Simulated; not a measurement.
**Ga16H2N16O: single-point calculation (part 1 of 2)**

The run: single-point calculation of Ga16H2N16O (slab, 35 atoms in the cell). Method and program: DFT PBE+D3(BJ), scalar-relativistic, plane waves, PAW, no spin polarisation.

The structure derives from an entry of the Crystallography Open Database. It belongs to a series of runs on one base structure; here: the whole at its places in the relaxed adsorbed structure. Figures and captions count atoms from 1; the log counts them from 0 in places.

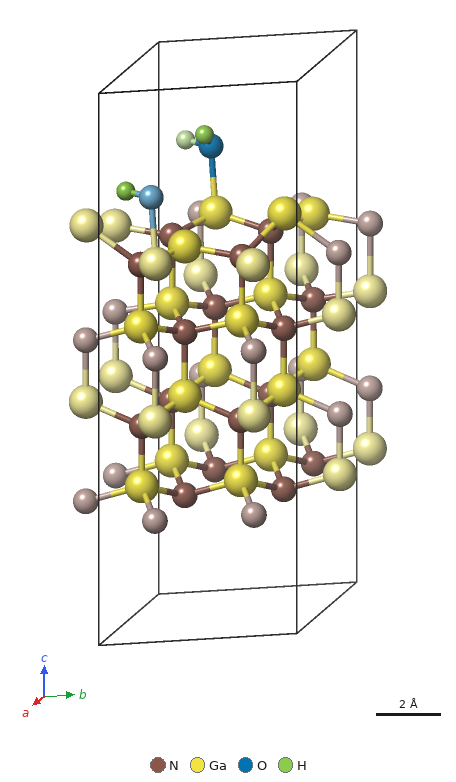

**Figure 1.** The structure as given in the input (ball-and-stick view of the cell of the calculation, with the vacuum cut short, seen slightly off an axis; neighbours outside the cell are drawn fainter).

**Results in brief**

```json
{"quantity": "outcome", "value": "converged"}
{"quantity": "electrons treated", "value": "296"}
{"quantity": "free energy", "value": "−67280.6325 eV"}
{"quantity": "work function, top face", "value": "2.37 eV"}
{"quantity": "work function, bottom face", "value": "7.71 eV"}
{"quantity": "Fermi energy", "value": "1.471 eV"}
{"quantity": "gap on the k-point mesh", "value": "none (metallic)"}
{"quantity": "work function (upper face)", "value": "2.37 eV"}
{"quantity": "largest force (length of the vector)", "value": "2.447 eV/Å"}
{"quantity": "hardware", "value": "4 threads of AMD EPYC (Zen 4), 16 GiB of memory available, shared host"}
{"quantity": "wall time", "value": "29 s (CPU time 1.8 min)"}
{"quantity": "peak memory", "value": "3.3 GiB"}
```

**Input**
```yaml
crystal:
  lattice:
    - [6.3931260417, 0.0, 0.0]
    - [-3.1965630209, 5.5366095617, 0.0]
    - [0.0, 0.0, 27.061679291]
  atoms:
    - { symbol: "N", position: [0.1666666667, 0.3333333333, 0.2956209744] }
    - { symbol: "N", position: [0.1666666667, 0.8333333333, 0.2956209744] }
    - { symbol: "N", position: [0.6666666667, 0.3333333333, 0.2956209744] }
    - { symbol: "N", position: [0.6666666667, 0.8333333333, 0.2956209744] }
    - { symbol: Ga, position: [0.3333333333, 0.1666666667, 0.3193675692] }
    - { symbol: Ga, position: [0.3333333333, 0.6666666667, 0.3193675692] }
    - { symbol: Ga, position: [0.8333333333, 0.1666666667, 0.3193675692] }
    - { symbol: Ga, position: [0.8333333333, 0.6666666667, 0.3193675692] }
    - { symbol: "N", position: [0.3333333333, 0.1666666667, 0.3918561522] }
    - { symbol: "N", position: [0.3333333333, 0.6666666667, 0.3918561522] }
    - { symbol: "N", position: [0.8333333333, 0.1666666667, 0.3918561522] }
    - { symbol: "N", position: [0.8333333333, 0.6666666667, 0.3918561522] }
    - { symbol: Ga, position: [0.1666666667, 0.3333333333, 0.415602747] }
    - { symbol: Ga, position: [0.1666666667, 0.8333333333, 0.415602747] }
    - { symbol: Ga, position: [0.6666666667, 0.3333333333, 0.415602747] }
    - { symbol: Ga, position: [0.6666666667, 0.8333333333, 0.415602747] }
    - { symbol: "N", position: [0.1664200756, 0.3349556631, 0.4913671497] }
    - { symbol: "N", position: [0.1671420544, 0.8315726097, 0.4932006645] }
    - { symbol: "N", position: [0.6672428254, 0.3337241313, 0.4924931186] }
    - { symbol: "N", position: [0.6660635253, 0.8334462521, 0.4898590506] }
    - { symbol: Ga, position: [0.3315863517, 0.1679391173, 0.5089824459] }
    - { symbol: Ga, position: [0.3400345671, 0.6669352795, 0.5130482441] }
    - { symbol: Ga, position: [0.8327903605, 0.161416464, 0.5120923672] }
    - { symbol: Ga, position: [0.8298246575, 0.670189361, 0.5115906149] }
    - { symbol: "N", position: [0.3308911804, 0.1678564404, 0.5904505415] }
    - { symbol: "N", position: [0.3425283992, 0.6690705451, 0.5894870509] }
    - { symbol: "N", position: [0.8299122116, 0.1594870035, 0.5864352983] }
    - { symbol: "N", position: [0.8277908178, 0.6713077553, 0.5883618008] }
    - { symbol: Ga, position: [0.1599598324, 0.3355145847, 0.6052930638] }
    - { symbol: Ga, position: [0.1643343612, 0.8279489912, 0.5968513853] }
    - { symbol: Ga, position: [0.6707232371, 0.3346988612, 0.5960305632] }
    - { symbol: Ga, position: [0.6681271258, 0.8369241645, 0.6283443078] }
    - { symbol: O, position: [1.0839257425, 0.2895741665, 0.6812813758] }
    - { symbol: H, position: [1.2089630426, 0.2941932179, 0.7026260264] }
    - { symbol: H, position: [0.9365420767, 0.1168455328, 0.6821738545] }
basis:
  ecutwfc: 420
kpoints:
  mp_grid: { grid: [3, 3, 1] }
hamiltonian:
  xc: pbe
  dispersion: d3bj
scf:
  occupations: { method: gaussian, width: 0.05 }
output:
  forces: true
  eigenvalues: true
  write_density: true
  volumetric_format: npy
efield:
  axis: 3
  dipole_correction: true
  ramp_width: 0.04
```

Run as:
```bash
dft run input.yaml --threads 4 --pin off --max-ram 12288MiB --backend cpu --events-out ev --progress --plain --runs-dir out
```

**What the program printed**
```
Engine: dft, x86_64-unknown-linux-gnu
Pseudopotentials: kind: paw
Pseudopotential: N, paw, valence charge 5, recommended cutoff 420 eV (normal), N.paw
Pseudopotential: Ga, paw, valence charge 13, recommended cutoff 420 eV (normal), Ga.paw
Pseudopotential: O, paw, valence charge 6, recommended cutoff 420 eV (normal), O.paw
Pseudopotential: H, paw, valence charge 1, recommended cutoff 420 eV (normal), H.paw
Functional definition: PBE
  parameter kappa = 0.804
  parameter beta = 0.06672455060314922
  exchange = pbe_x(kappa = kappa, mu = beta*pi^2/3)
  correlation = pbe_c(beta = beta)
Crystal: 35 atoms, lattice volume = 957.882 Å³
Basis set: ecut = 420 eV, 18847 PW (Γ), exchange–correlation on 90×90×384 points (8 copies of the dense FFT grid, shifted against one another)
Bands: 183, of which v1, the nominal top of the filled ones, is band 148 counted from 1 (147 counted from 0)
Symmetry: 1 space group operations
Space group: P1 (ITA 1), of the structure as read, at distance tolerance 9.9e-5 Å
k-points: 5 of 9 (time reversal used)
Non-local potential: N, projectors of the file, l = 0: 2, l = 1: 2, l = 2: 1
Non-local potential: Ga, projectors of the file, l = 0: 2, l = 1: 2, l = 2: 3, l = 3: 1
Non-local potential: O, projectors of the file, l = 0: 2, l = 1: 2, l = 2: 1
Non-local potential: H, projectors of the file, l = 0: 2, l = 1: 1
PAW form: soft (Blöchl's): semilocal exchange-correlation on the pseudo side does not see the compensation charge
PAW one-centre angular grid: N, 110 points (default); XC on 64 Gauss nodes
PAW one-centre angular grid: Ga, 590 points (default); XC on 64 Gauss nodes
PAW one-centre angular grid: O, 110 points (default); XC on 64 Gauss nodes
PAW one-centre angular grid: H, 110 points (default); XC on 64 Gauss nodes
Initial density: superposition of atomic densities (neutral atoms: chi_scale 0, normalization atom), corrected by the library's trained network
Initial wavefunctions: pseudopotential atomic-orbital guess
Functional: x = pbe(κ = 0.804, μ = 0.2195149727645171), c = pbe(β = 0.06672455060314922)
SCF iter   1: F=—  HF=-67280.706534 eV  |F-HF|=—  |Δ(HF+E_count)|=         —  Δρ=8.21e-3  dr2=6.09e-1  ethr=1.77e-3  p=0.895 e·Å  D=1.69e-1 V/Å  ΔV_dip=-4.58 eV  dr2_dipole=9.90e-2  V_vac-E_F(+/−)=2.88/7.45 eV  ⟨swp⟩=7.0  Hψ=3744  notcnv=0  defer=118
efield: sawtooth ramp at fractional position 0.9791 (placed from the atoms, in the widest stretch of the axis that holds none; the zero of the levels goes with the place), width 0.0400; the density the first Hamiltonian is built on has a dipole p = 0.895 e·Å; the dipole correction subtracts the counter field D = 1.69e-1 V/Å, which shifts the + side's vacuum level by -4.58 eV against the − side's; the planar-averaged density in the ramp window peaks in size at 2.0e-5 e/Å³
preconditioner: auto → LDOS  [metal: Δε(μ)=0.048 eV  Ē_g=15.433 eV  σ=0.050 eV  W_gap=0.43  n_scr=174 (ndim 8)  ℏωp=20.6 eV  f_vac=0.558  D(μ)=20.95/eV (n_scr^D=124)  β→1.0]
SCF iter   2: F=—  HF=-67280.900925 eV  |F-HF|=—  |Δ(HF+E_count)|=   1.94e-1  Δρ=1.26e-2  dr2=1.29e0  ethr=2.06e-4  p=1.027 e·Å  D=1.94e-1 V/Å  ΔV_dip=-5.25 eV  dr2_dipole=8.41e-3  V_vac-E_F(+/−)=2.46/7.71 eV  ⟨swp⟩=3.0  Hψ=1612  notcnv=0  defer=143
SCF iter   3: F=—  HF=-67280.672049 eV  |F-HF|=—  |Δ(HF+E_count)|=   2.29e-1  Δρ=6.18e-3  dr2=2.61e-1  ethr=2.06e-4  p=1.010 e·Å  D=1.91e-1 V/Å  ΔV_dip=-5.16 eV  dr2_dipole=4.62e-3  V_vac-E_F(+/−)=2.49/7.66 eV  ⟨swp⟩=2.4  Hψ=1050  notcnv=0  defer=143
SCF iter   4: F=—  HF=-67280.658096 eV  |F-HF|=—  |Δ(HF+E_count)|=   1.40e-2  Δρ=6.02e-3  dr2=1.72e-1  ethr=8.82e-5  p=1.020 e·Å  D=1.93e-1 V/Å  ΔV_dip=-5.21 eV  dr2_dipole=3.31e-4  V_vac-E_F(+/−)=2.39/7.60 eV  ⟨swp⟩=2.0  Hψ=1378  notcnv=0  defer=147
SCF iter   5: F=—  HF=-67280.638150 eV  |F-HF|=—  |Δ(HF+E_count)|=   1.99e-2  Δρ=2.55e-3  dr2=4.14e-2  ethr=5.80e-5  p=1.026 e·Å  D=1.94e-1 V/Å  ΔV_dip=-5.25 eV  dr2_dipole=1.04e-3  V_vac-E_F(+/−)=2.40/7.64 eV  ⟨swp⟩=1.2  Hψ=767  notcnv=0  defer=147
SCF iter   6: F=—  HF=-67280.635341 eV  |F-HF|=—  |Δ(HF+E_count)|=   2.81e-3  Δρ=1.11e-3  dr2=2.15e-2  ethr=1.40e-5  p=1.025 e·Å  D=1.94e-1 V/Å  ΔV_dip=-5.24 eV  dr2_dipole=4.49e-3  V_vac-E_F(+/−)=2.45/7.69 eV  ⟨swp⟩=2.0  Hψ=1158  notcnv=0  defer=147
SCF iter   7: F=—  HF=-67280.633421 eV  |F-HF|=—  |Δ(HF+E_count)|=   1.92e-3  Δρ=1.01e-3  dr2=1.01e-2  ethr=7.26e-6  p=1.044 e·Å  D=1.97e-1 V/Å  ΔV_dip=-5.33 eV  dr2_dipole=2.53e-4  V_vac-E_F(+/−)=2.38/7.71 eV  ⟨swp⟩=2.2  Hψ=1315  notcnv=0  defer=147
SCF iter   8: F=—  HF=-67280.632394 eV  |F-HF|=—  |Δ(HF+E_count)|=   1.03e-3  Δρ=3.31e-4  dr2=1.55e-3  ethr=3.40e-6  p=1.043 e·Å  D=1.97e-1 V/Å  ΔV_dip=-5.33 eV  dr2_dipole=2.79e-4  V_vac-E_F(+/−)=2.39/7.72 eV  ⟨swp⟩=2.0  Hψ=1010  notcnv=0  defer=149
SCF iter   9: F=—  HF=-67280.632455 eV  |F-HF|=—  |Δ(HF+E_count)|=   6.08e-5  Δρ=2.29e-4  dr2=6.91e-4  ethr=5.24e-7  p=1.050 e·Å  D=1.98e-1 V/Å  ΔV_dip=-5.37 eV  dr2_dipole=7.87e-5  V_vac-E_F(+/−)=2.36/7.72 eV  ⟨swp⟩=2.4  Hψ=1349  notcnv=0  defer=149
SCF iter  10: F=—  HF=-67280.632434 eV  |F-HF|=—  |Δ(HF+E_count)|=   2.16e-5  Δρ=2.76e-4  dr2=4.75e-4  ethr=2.33e-7  p=1.046 e·Å  D=1.98e-1 V/Å  ΔV_dip=-5.35 eV  dr2_dipole=1.56e-6  V_vac-E_F(+/−)=2.37/7.72 eV  ⟨swp⟩=2.0  Hψ=1075  notcnv=0  defer=149
SCF iter  11: F=—  HF=-67280.632414 eV  |F-HF|=—  |Δ(HF+E_count)|=   2.00e-5  Δρ=1.13e-4  dr2=1.52e-4  ethr=1.60e-7  p=1.047 e·Å  D=1.98e-1 V/Å  ΔV_dip=-5.35 eV  dr2_dipole=1.19e-5  V_vac-E_F(+/−)=2.37/7.72 eV  ⟨swp⟩=2.0  Hψ=962  notcnv=0  defer=149
SCF iter  12: F=—  HF=-67280.632403 eV  |F-HF|=—  |Δ(HF+E_count)|=   1.01e-5  Δρ=8.93e-5  dr2=8.78e-5  ethr=5.14e-8  p=1.045 e·Å  D=1.97e-1 V/Å  ΔV_dip=-5.34 eV  dr2_dipole=5.02e-7  V_vac-E_F(+/−)=2.37/7.71 eV  ⟨swp⟩=2.2  Hψ=1134  notcnv=0  defer=149
SCF iter  13: F=—  HF=-67280.632447 eV  |F-HF|=—  |Δ(HF+E_count)|=   4.31e-5  Δρ=5.17e-5  dr2=3.58e-5  ethr=2.97e-8  p=1.045 e·Å  D=1.97e-1 V/Å  ΔV_dip=-5.34 eV  dr2_dipole=1.62e-6  V_vac-E_F(+/−)=2.37/7.71 eV  ⟨swp⟩=2.0  Hψ=1129  notcnv=0  defer=149
SCF iter  14: F=—  HF=-67280.632454 eV  |F-HF|=—  |Δ(HF+E_count)|=   6.97e-6  Δρ=2.56e-5  dr2=9.62e-6  ethr=1.21e-8  p=1.044 e·Å  D=1.97e-1 V/Å  ΔV_dip=-5.34 eV  dr2_dipole=8.24e-8  V_vac-E_F(+/−)=2.37/7.71 eV  ⟨swp⟩=2.0  Hψ=1155  notcnv=0  defer=149
SCF iter  15: F=—  HF=-67280.632459 eV  |F-HF|=—  |Δ(HF+E_count)|=   5.21e-6  Δρ=1.87e-5  dr2=5.36e-6  ethr=3.25e-9  p=1.044 e·Å  D=1.97e-1 V/Å  ΔV_dip=-5.34 eV  dr2_dipole=3.59e-10  V_vac-E_F(+/−)=2.37/7.71 eV  ⟨swp⟩=2.4  Hψ=1214  notcnv=0  defer=149
SCF iter  16: F=—  HF=-67280.632460 eV  |F-HF|=—  |Δ(HF+E_count)|=   9.24e-7  Δρ=1.10e-5  dr2=2.59e-6  ethr=1.81e-9  p=1.044 e·Å  D=1.97e-1 V/Å  ΔV_dip=-5.34 eV  dr2_dipole=6.81e-8  V_vac-E_F(+/−)=2.37/7.71 eV  ⟨swp⟩=2.0  Hψ=1507  notcnv=0  defer=149
SCF iter  17: F=—  HF=-67280.632460 eV  |F-HF|=—  |Δ(HF+E_count)|=   2.78e-7  Δρ=7.83e-6  dr2=1.41e-6  ethr=8.75e-10  p=1.044 e·Å  D=1.97e-1 V/Å  ΔV_dip=-5.34 eV  dr2_dipole=3.13e-8  V_vac-E_F(+/−)=2.37/7.71 eV  ⟨swp⟩=2.0  Hψ=1025  notcnv=0  defer=149
SCF iter  18: F=—  HF=-67280.632460 eV  |F-HF|=—  |Δ(HF+E_count)|=   2.35e-7  Δρ=6.57e-6  dr2=9.95e-7  ethr=4.75e-10  p=1.044 e·Å  D=1.97e-1 V/Å  ΔV_dip=-5.34 eV  dr2_dipole=1.02e-7  V_vac-E_F(+/−)=2.37/7.71 eV  ⟨swp⟩=2.0  Hψ=1493  notcnv=0  defer=149
SCF iter  19: F=—  HF=-67280.632460 eV  |F-HF|=—  |Δ(HF+E_count)|=   1.45e-7  Δρ=4.90e-6  dr2=4.95e-7  ethr=3.36e-10  p=1.044 e·Å  D=1.97e-1 V/Å  ΔV_dip=-5.34 eV  dr2_dipole=3.34e-8  V_vac-E_F(+/−)=2.37/7.71 eV  ⟨swp⟩=2.0  Hψ=1428  notcnv=0  defer=149
SCF iter  20: F=—  HF=-67280.632460 eV  |F-HF|=—  |Δ(HF+E_count)|=   2.20e-8  Δρ=3.52e-6  dr2=2.14e-7  ethr=1.67e-10  p=1.044 e·Å  D=1.97e-1 V/Å  ΔV_dip=-5.34 eV  dr2_dipole=2.94e-8  V_vac-E_F(+/−)=2.37/7.71 eV  ⟨swp⟩=2.0  Hψ=949  notcnv=0  defer=149
SCF iter  21: F=-67280.632460 eV  HF=-67280.632460 eV  |F-HF|=1.41e-7  |Δ(HF+E_count)|=   8.22e-9  Δρ=2.25e-6  dr2=9.37e-8  ethr=3.38e-11  p=1.044 e·Å  D=1.97e-1 V/Å  ΔV_dip=-5.34 eV  dr2_dipole=3.30e-9  V_vac-E_F(+/−)=2.37/7.71 eV  ⟨swp⟩=20.2  Hψ=4977  notcnv=0
SCF 1 converged in 21 iterations: F = -67280.632460 eV  dr2 = 9.37e-8
  greatest PAW one-centre occupation: 0.996 electrons in one spin orbital (limit 2), on the Ga atom at site 28 (counted from 0), in its partial waves of l = 2
```

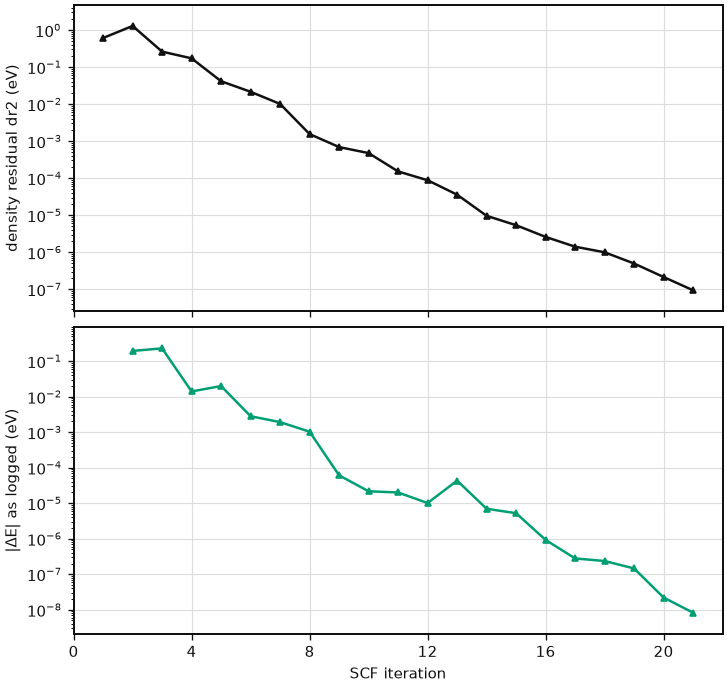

**Figure 2.** Convergence of the self-consistent field: density residual dr2 and size of the energy change against the SCF iteration. The residual comes down, with one marked jump up, by a factor of about 2, at step 2.

```
SCF converged after 21 iterations
Free energy (F): -67280.632460 eV
Harris-Foulkes:  -67280.632460 eV  (|F-HF|=1.41e-7)
Internal energy: -67280.583151 eV  (E = F + TS)
E sigma→0 (E₀):  -67280.607806 eV
Entropy (-TS):   -0.049310 eV (-1.409 meV/atom)
Fermi energy:    1.471474 eV
Dipole field:    D = 0.197235 V/Å  (p = 1.044080 e·Å, saw-weighted, corrected)
Work function:   Φ+ = 2.3724 eV   Φ− = 7.7099 eV
Levels:          The Fermi level and band energies are counted from a zero that moves with the ramp; work functions are not
--- Per-component energies (eV) ---
  E_band       = -2918.379746
  E_kinetic    = 4127.725813
  E_local      = -404210.644254  (includes V_loc(G=0)·N_el)
  E_nonlocal   = 7634.423983
  E_hartree    = 199367.151069
  E_xc         = -2142.787533
  E_vxc        = -2249.131714  (∫ρ·V_xc dr)
  E_paw        = -34069.630930  (= ΣΔE_a)
  E_vpaw       = -7011.495517  (= ΣTr[D̂ρ^β])
  E_aug_tail   = 0.000501  (compensation charges beyond the density's cutoff)
  E_efield     = 0.102964  (sawtooth field / dipole correction)
  E_vefield    = 56.531365  (∫n·V_field dr)
  E_ewald      = 162019.648522
  E_disp       = -6.573286  (pairwise vdW)
  E_smearing   = -0.049310  (= −TS)
  E_closure    = -0.000000  (closes the sum)
  Σ components = -67280.632460   (vs F -67280.632460, Δ=0.00e0)
--- Forces (eV/Å), atoms counted from 1 ---
  atom   1  N      0.00992162    -0.00666628     1.36908401
  atom   2  N     -0.00562353     0.00937356     1.36653337
  atom   3  N     -0.01131398     0.00033907     1.37151284
  atom   4  N      0.00446330    -0.00146894     1.37294336
  atom   5  Ga     0.00112814    -0.00402362    -2.44690522
  atom   6  Ga    -0.00359379     0.00199413    -2.35977409
  atom   7  Ga    -0.00113357     0.00126017    -2.37076459
  atom   8  Ga     0.00502560     0.00008113    -2.39872093
  atom   9  N      0.01065525    -0.02509437     2.16160248
  atom  10  N     -0.04281810     0.00494747     1.98144996
  atom  11  N     -0.01197182     0.02766352     2.01004011
  atom  12  N      0.04556262    -0.00852182     2.06573647
  atom  13  Ga    -0.11692640     0.10986476    -1.03274264
  atom  14  Ga     0.07180942    -0.13886244    -0.99174269
  atom  15  Ga     0.10835578     0.03139152    -1.00752195
  atom  16  Ga    -0.06487325    -0.00138147    -1.09026511
  atom  17  N     -0.00011439    -0.00107244     0.00146140
  atom  18  N     -0.00055617     0.00070464     0.00146880
  atom  19  N     -0.00021788    -0.00095370    -0.00110145
  atom  20  N      0.00010600     0.00051236    -0.00184636
  atom  21  Ga     0.00026754     0.00131846     0.00120272
  atom  22  Ga    -0.00012951     0.00018288     0.00487798
  atom  23  Ga    -0.00038414     0.00004250    -0.00141950
  atom  24  Ga    -0.00001399     0.00100333     0.00161924
  atom  25  N      0.00083553     0.00136376    -0.00198316
  atom  26  N      0.00133212    -0.00185196    -0.00640578
  atom  27  N     -0.00322199     0.00155738     0.00035116
  atom  28  N      0.00044515    -0.00183179    -0.00372592
  atom  29  Ga    -0.00442038    -0.00270671     0.00616884
  atom  30  Ga    -0.00186434    -0.00376458     0.00191540
  atom  31  Ga     0.00225967    -0.00093799    -0.00586209
  atom  32  Ga    -0.00035374    -0.00124030     0.00403559
  atom  33  O     -0.00689303     0.00719201    -0.00858291
  atom  34  H      0.01339668    -0.00271559     0.01624325
  atom  35  H      0.00085141     0.00229829    -0.00907865
  max |Σ_I F_I| component: 1.96e-4 eV/Å
--- Band table (eV; the first three rows and the last of 5) ---
```
